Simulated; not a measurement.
## GaSb: one change and its effect

System: GaSb (Cmcm, 4 atoms in the cell).
Method of the first run: DFT PBE, scalar-relativistic, plane waves, PAW, no spin polarisation.

The structure was made by swapping elements on the sites of another compound; it need not be a known phase. Text and figures count atoms from 1; the logs count them from 0 in places.

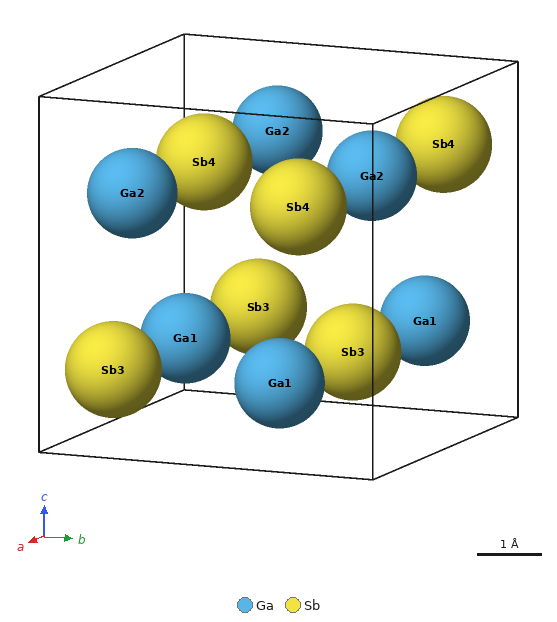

**Figure 1.** The structure (spheres-only view of the cell 2 times as large as that of the calculation, set on its symmetry axes, seen slightly off an axis; atoms are numbered from 1 in the order of the input).

### The input, the first run
```yaml
crystal:
  lattice:
    - [2.8650782299, -2.8819685806, 0.0]
    - [2.8650782299, 2.8819685806, 0.0]
    - [0.0, 0.0, 5.7304052461]
  atoms:
    - { symbol: Ga, position: [0.279411, 0.720589, 0.25] }
    - { symbol: Ga, position: [0.720589, 0.279411, 0.75] }
    - { symbol: Sb, position: [0.777205, 0.222795, 0.25] }
    - { symbol: Sb, position: [0.222795, 0.777205, 0.75] }
basis:
  ecutwfc: 420
kpoints:
  mp_grid: { grid: [10, 10, 8] }
hamiltonian:
  xc: pbe
scf:
  occupations: { method: gaussian, width: 0.1 }
output:
  forces: true
  stress: true
  eigenvalues: true
```

Launched with:
```bash
dft run input.yaml --threads 1 --pin off --max-ram 1331MiB --backend cpu --events-out ev --progress --plain --runs-dir out
```

Hardware: 1 thread of an x86-64 CPU, shared host.

### Output, shortened to warnings, some set-up lines, iterations and results (the first run)
```
Basis set: ecut = 420 eV, 1875 PW (Γ), exchange–correlation on 60×60×80 points (8 copies of the dense FFT grid, shifted against one another)
Symmetry: 8 space group operations
k-points: 155 of 800
Initial density: superposition of atomic densities (neutral atoms: chi_scale 0, normalization atom), corrected by the library's trained network
[...]
SCF iter   1: F=—  HF=-20534.823502 eV  |F-HF|=—  |Δ(HF+E_count)|=         —  Δρ=1.48e-3  dr2=2.21e-3  ethr=1.77e-3  ⟨swp⟩=6.2  Hψ=21417  notcnv=0
SCF iter   2: F=—  HF=-20534.821104 eV  |F-HF|=—  |Δ(HF+E_count)|=   2.40e-3  Δρ=1.11e-3  dr2=1.57e-3  ethr=3.95e-6  ⟨swp⟩=2.0  Hψ=10627  notcnv=0
SCF iter   3: F=—  HF=-20534.821021 eV  |F-HF|=—  |Δ(HF+E_count)|=   8.28e-5  Δρ=4.55e-4  dr2=2.87e-4  ethr=2.81e-6  ⟨swp⟩=3.0  Hψ=9644  notcnv=0
SCF iter   4: F=—  HF=-20534.821043 eV  |F-HF|=—  |Δ(HF+E_count)|=   2.17e-5  Δρ=2.21e-4  dr2=4.43e-5  ethr=5.13e-7  ⟨swp⟩=2.0  Hψ=7899  notcnv=0
SCF iter   5: F=—  HF=-20534.821018 eV  |F-HF|=—  |Δ(HF+E_count)|=   2.49e-5  Δρ=2.38e-4  dr2=2.73e-5  ethr=7.90e-8  ⟨swp⟩=2.0  Hψ=7852  notcnv=0
SCF iter   6: F=—  HF=-20534.821010 eV  |F-HF|=—  |Δ(HF+E_count)|=   8.00e-6  Δρ=2.76e-5  dr2=8.17e-7  ethr=4.88e-8  ⟨swp⟩=2.0  Hψ=9438  notcnv=0
SCF iter   7: F=-20534.821011 eV  HF=-20534.821011 eV  |F-HF|=4.06e-8  |Δ(HF+E_count)|=   4.51e-7  Δρ=7.89e-6  dr2=4.65e-8  ethr=1.79e-10  ⟨swp⟩=7.0  Hψ=25515  notcnv=0
SCF 1 converged in 7 iterations: F = -20534.821011 eV  dr2 = 4.65e-8
SCF converged after 7 iterations
Free energy (F): -20534.821011 eV
Harris-Foulkes:  -20534.821011 eV  (|F-HF|=4.06e-8)
Internal energy: -20534.807116 eV  (E = F + TS)
E sigma→0 (E₀):  -20534.814063 eV
Entropy (-TS):   -0.013895 eV (-3.474 meV/atom)
Fermi energy:    10.072569 eV
--- Per-component energies (eV) ---
  E_band       = -385.849352
  E_kinetic    = 644.502488
  E_local      = -6732.048448  (includes V_loc(G=0)·N_el)
  E_nonlocal   = 1570.946369
  E_hartree    = 3122.559472
  E_xc         = -415.514451
  E_vxc        = -308.886105  (∫ρ·V_xc dr)
  E_paw        = -13124.854056  (= ΣΔE_a)
  E_vpaw       = -1805.488075  (= ΣTr[D̂ρ^β])
  E_aug_tail   = -0.000223  (compensation charges beyond the density's cutoff)
  E_ewald      = -5600.398267
  E_smearing   = -0.013895  (= −TS)
  E_closure    = 0.000000  (closes the sum)
  Σ components = -20534.821011   (vs F -20534.821011, Δ=0.00e0)
--- Forces (eV/Å), atoms counted from 1 ---
  atom   1  Ga     0.00000000    -0.01012187     0.00000000
  atom   2  Ga     0.00000000     0.01012187     0.00000000
  atom   3  Sb     0.00000000    -0.00661319     0.00000000
  atom   4  Sb     0.00000000     0.00661319     0.00000000
  max |Σ_I F_I| component: 1.73e-18 eV/Å
--- Stress (GPa, compression-positive) ---
        1.545504       0.000000       0.000000
        0.000000       2.097049       0.000000
        0.000000       0.000000       1.340855
  P = ⅓ Tr σ = 1.6611 GPa (16.611 kbar)
```

The input of the second run differs as follows (lines with − go, lines with + come):
```diff
-  mp_grid: { grid: [10, 10, 8] }
+  mp_grid: { grid: [4, 4, 4] }
```

Predict how the results change.

The free energy of the second run is 47.0 meV per atom higher, which measures how much it depends on this numerical setting. The pressure goes from 1.66 to 2.37 GPa. The largest force goes from 0.010 to 0.160 eV/Å. The SCF takes 8 iterations against 7. The irreducible k-points go from 155 to 21.

### Output, shortened to warnings, some set-up lines, iterations and results (the second run)
```
Basis set: ecut = 420 eV, 1875 PW (Γ), exchange–correlation on 60×60×80 points (8 copies of the dense FFT grid, shifted against one another)
Symmetry: 8 space group operations
k-points: 21 of 64
Initial density: superposition of atomic densities (neutral atoms: chi_scale 0, normalization atom), corrected by the library's trained network
[...]
SCF iter   1: F=—  HF=-20534.639560 eV  |F-HF|=—  |Δ(HF+E_count)|=         —  Δρ=3.72e-3  dr2=1.65e-2  ethr=1.77e-3  ⟨swp⟩=6.3  Hψ=2890  notcnv=0
SCF iter   2: F=—  HF=-20534.634742 eV  |F-HF|=—  |Δ(HF+E_count)|=   4.82e-3  Δρ=2.55e-3  dr2=8.18e-3  ethr=2.94e-5  ⟨swp⟩=1.9  Hψ=1172  notcnv=0  defer=2
SCF iter   3: F=—  HF=-20534.633613 eV  |F-HF|=—  |Δ(HF+E_count)|=   1.13e-3  Δρ=1.25e-3  dr2=6.43e-4  ethr=1.46e-5  ⟨swp⟩=2.4  Hψ=1200  notcnv=0  defer=2
SCF iter   4: F=—  HF=-20534.632986 eV  |F-HF|=—  |Δ(HF+E_count)|=   6.27e-4  Δρ=4.85e-4  dr2=1.15e-4  ethr=1.15e-6  ⟨swp⟩=2.3  Hψ=1288  notcnv=0  defer=2
SCF iter   5: F=—  HF=-20534.632974 eV  |F-HF|=—  |Δ(HF+E_count)|=   1.21e-5  Δρ=1.93e-4  dr2=3.72e-5  ethr=2.06e-7  ⟨swp⟩=2.0  Hψ=1276  notcnv=0  defer=2
SCF iter   6: F=—  HF=-20534.632973 eV  |F-HF|=—  |Δ(HF+E_count)|=   6.73e-7  Δρ=1.15e-4  dr2=9.98e-6  ethr=6.64e-8  ⟨swp⟩=2.0  Hψ=1053  notcnv=0  defer=2
SCF iter   7: F=—  HF=-20534.632971 eV  |F-HF|=—  |Δ(HF+E_count)|=   2.59e-6  Δρ=1.72e-5  dr2=3.77e-7  ethr=1.78e-8  ⟨swp⟩=2.0  Hψ=1275  notcnv=0  defer=2
SCF iter   8: F=-20534.632971 eV  HF=-20534.632971 eV  |F-HF|=7.42e-10  |Δ(HF+E_count)|=   5.45e-8  Δρ=4.46e-6  dr2=1.03e-8  ethr=1.79e-10  ⟨swp⟩=8.1  Hψ=3126  notcnv=0
SCF 1 converged in 8 iterations: F = -20534.632971 eV  dr2 = 1.03e-8
SCF converged after 8 iterations
Free energy (F): -20534.632971 eV
Harris-Foulkes:  -20534.632971 eV  (|F-HF|=7.42e-10)
Internal energy: -20534.621374 eV  (E = F + TS)
E sigma→0 (E₀):  -20534.627172 eV
Entropy (-TS):   -0.011597 eV (-2.899 meV/atom)
Fermi energy:    9.993757 eV
--- Per-component energies (eV) ---
  E_band       = -385.395375
  E_kinetic    = 644.631445
  E_local      = -6731.211939  (includes V_loc(G=0)·N_el)
  E_nonlocal   = 1569.873194
  E_hartree    = 3121.656149
  E_xc         = -415.927685
  E_vxc        = -309.334964  (∫ρ·V_xc dr)
  E_paw        = -13123.244048  (= ΣΔE_a)
  E_vpaw       = -1802.659653  (= ΣTr[D̂ρ^β])
  E_aug_tail   = -0.000222  (compensation charges beyond the density's cutoff)
  E_ewald      = -5600.398267
  E_smearing   = -0.011597  (= −TS)
  E_closure    = -0.000000  (closes the sum)
  Σ components = -20534.632971   (vs F -20534.632971, Δ=0.00e0)
--- Forces (eV/Å), atoms counted from 1 ---
  atom   1  Ga     0.00000000     0.07189284     0.00000000
  atom   2  Ga     0.00000000    -0.07189284     0.00000000
  atom   3  Sb     0.00000000    -0.16015570     0.00000000
  atom   4  Sb     0.00000000     0.16015570     0.00000000
  max |Σ_I F_I| component: 0.00e0 eV/Å
--- Stress (GPa, compression-positive) ---
        2.184652       0.000000       0.000000
        0.000000       2.716225       0.000000
        0.000000       0.000000       2.209236
  P = ⅓ Tr σ = 2.3700 GPa (23.700 kbar)
```

### The two runs side by side

```csv
quantity,the first run,the second run
outcome,converged,converged
free energy per atom (eV),−5133.7053,−5133.6582
"energy per atom, smearing taken to zero (eV)",−5133.7035,−5133.6568
gap on the mesh (eV),0.00,0.00
pressure (GPa),1.66,2.37
largest force (eV/Å),0.010,0.160
SCF iterations,7,8
irreducible k-points,155,21
plane waves at Γ,1875,1875
wall time (shared host),46 s,6.7 s
```
